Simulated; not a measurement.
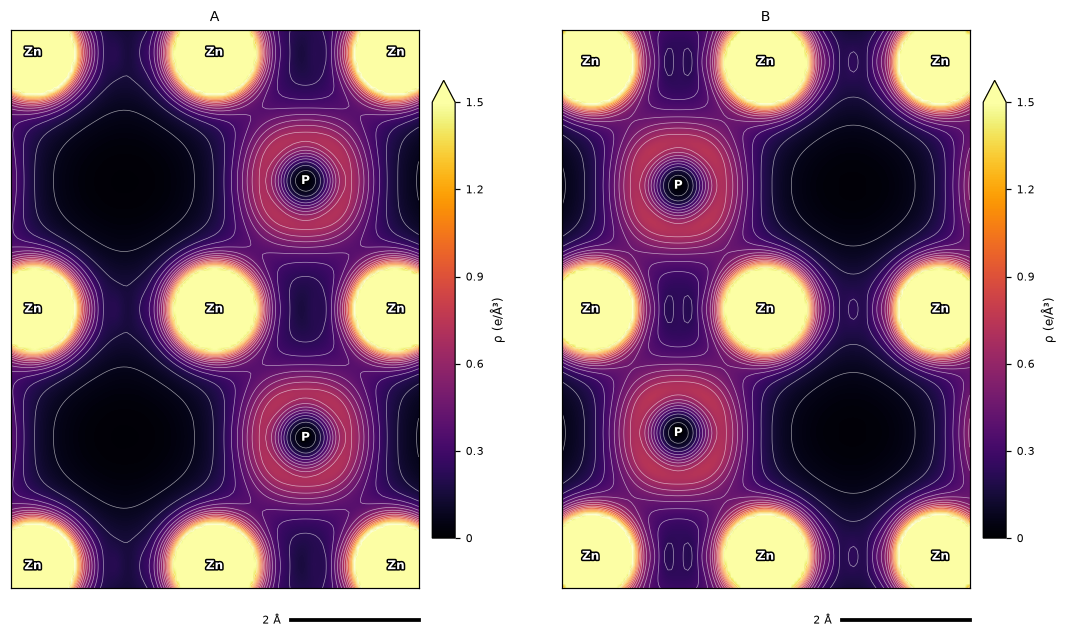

Zn3P2. The valence electron density of two cells that differ in size, on the (101) plane of each (indices in the axes of the calculation cell), at one length scale and on one colour scale: A has 18.3 Å³ an atom and B 16.4.

Method: DFT PBE, scalar-relativistic, plane waves, PAW.

The larger cell:

```xyz
10
Lattice="5.6800 0.0000 0.0000 0.0000 5.6800 0.0000 0.0000 0.0000 5.6800" Properties=species:S:1:pos:R:3 pbc="T T T"
Zn    0.0000    2.8400    2.8400
Zn    0.0000    2.8400    0.0000
Zn    2.8400    0.0000    2.8400
Zn    0.0000    0.0000    2.8400
Zn    2.8400    0.0000    0.0000
Zn    2.8400    2.8400    0.0000
P     1.4200    1.4200    1.4200
P     1.4200    4.2600    4.2600
P     4.2600    4.2600    1.4200
P     4.2600    1.4200    4.2600
```

The smaller cell: a = 5.471 Å, b = 5.471 Å, c = 5.471 Å, α = 90.00°, β = 90.00°, γ = 90.00°.

What does the compression do to the bonding and the properties?

Answer. From the larger cell to the smaller, Zn–P goes from 2.46 to 2.37 Å, and the density at its midpoint from 0.4 to 0.46 e/Å³; the pressure goes from 1.1 to 12 GPa.

Run times: of two timed runs behind this (PBE single point; inputs of 10 atoms), the shorter took 8.1 s of wall time and the longer 9.9 s, on 2 threads of Arm Neoverse V2. The hosts were shared, so the times are rough. The program was a development build.
